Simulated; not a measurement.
# PbS: what the fields show

Input file:

```
crystal:
  lattice:
    - [2.0637484134, -5.8692756837, 0.0]
    - [2.0637484134, 5.8692756837, 0.0]
    - [0.0, 0.0, 4.2604423684]
  atoms:
    - { symbol: Pb, position: [0.8722772593, 0.1277227407, 0.75] }
    - { symbol: Pb, position: [0.1277227407, 0.8722772593, 0.25] }
    - { symbol: S, position: [0.6436799881, 0.3563200119, 0.75] }
    - { symbol: S, position: [0.3563200119, 0.6436799881, 0.25] }
kpoints:
  mp_grid: { grid: [6, 6, 6] }
  band_path:
    path:
      - [0.0, 0.0, 0.0]
      - [-0.5, 0.5, 0.0]
      - [-0.2809089673, 0.7190910327, 0.0]
      - [0.2809089673, 0.2809089673, 0.0]
      - [0.0, 0.0, 0.5]
      - [0.2809089673, 0.2809089673, 0.5]
      - [-0.2809089673, 0.7190910327, 0.5]
      - [-0.5, 0.5, 0.5]
      - [0.0, 0.5, 0.0]
      - [-0.5, -0.5, 0.36849]
      - [0.453125, 0.453125, 0.0]
      - [-0.5, 0.5, 0.35]
    npoints: 1
hamiltonian:
  xc: pbe
scf:
  occupations: { method: fermi_dirac, width: 0.02 }
  n_extra_bands: 10
magnetization:
  noncollinear: true
  spin_orbit: true
output:
  forces: true
  stress: true
  eigenvalues: true
  write_density: true
  write_potential: true
  elf: true
  volumetric_format: npy
```

Command:

```sh
dft run input.yaml --threads 2 --pin off --max-ram 2211MiB --backend cpu --events-out ev --progress --plain --runs-dir out
```

Below, planes, directions and counts refer to the conventional cell (a = 4.13 Å, b = 11.74 Å, c = 4.26 Å, α = 90.00°, β = 90.00°, γ = 90.00°).

Space group Cmcm; a cell that goes back to a database of computed crystals (as listed there, or changed since), not necessarily the ambient phase; started from the database structure prototype, which need not be the ambient phase.

The calculation used an electronic-structure code, DFT, PBE with spin-orbit coupling, plane waves, PAW.

In a PAW calculation such maps are meaningful between the atoms, not at the nuclei.

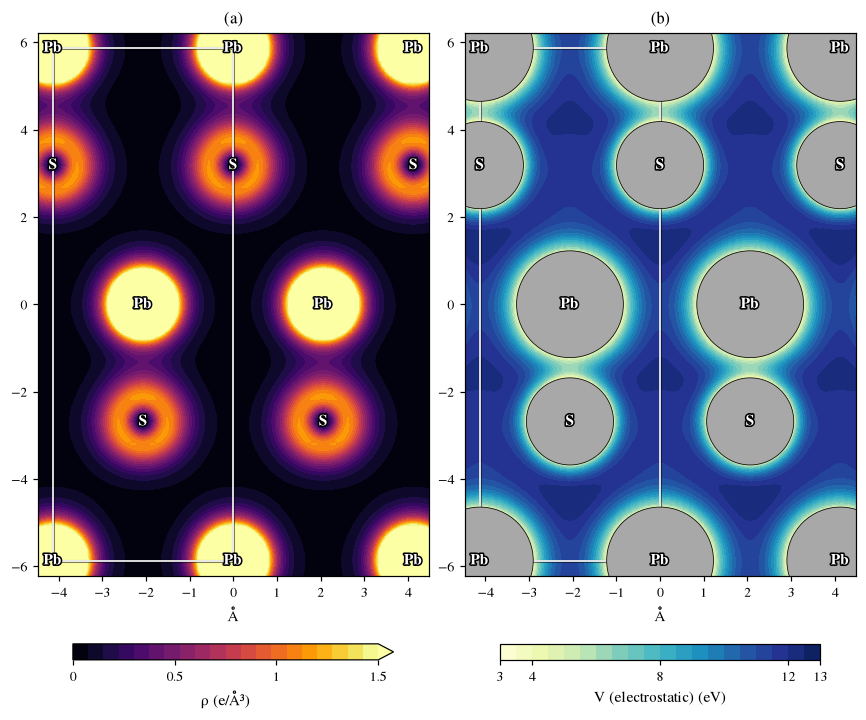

Figure 1. (a) valence electron density; (b) electrostatic potential (local pseudopotential plus Hartree) felt by an electron on the (001) plane of the conventional cell. Grey discs cover the atomic cores in the potential map.

Interpret the plot.

- Atoms in the plane: Pb and S.
- Pb–S (2.68 Å): ρ is about 0.38 e/Å³ halfway.
- Between the atoms the lowest density in this plane is 0.02 e/Å³.
- Outside the cores the potential energy rises away from the atoms and is highest about 1.8 Å from the nearest atoms; its zero is arbitrary.

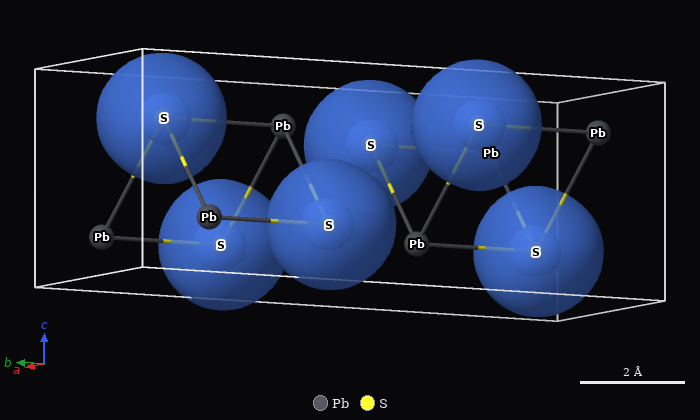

Figure 2. Isosurface of the electron localisation function at 0.65 (blue), seen at an oblique angle. Only the valence region is drawn (cores and ρ < 0.01 e/Å³ removed). Sticks mark near contacts.

Describe the localisation domains.

The surface consists of four regions wrapped around S (the valence shell of each), counted in one cell of 8 atoms. Any copies at cell faces, edges or corners count once. Profiles from the grid: Pb–S (2.68 Å): the ELF peaks at about 0.85 in the valence shell of S, 0.8 Å from its nucleus, and drops to about 0.25 between the two atoms. Pb–S (2.97 Å): the ELF peaks at about 0.85 in the valence shell of S, 0.8 Å from its nucleus, and drops to about 0.20 between the two atoms.

Does the calculation give a band gap?

It is gapped, with a Kohn–Sham gap of 0.77 eV at the computed k-points (the band edges may lie off the mesh, which would make the gap smaller).

Time and hardware: the run behind this (4 atoms in its input) took 42 s on 2 threads of Arm Neoverse V1, with a peak memory of 0.79 GiB. The host was shared, and the program was a development build.
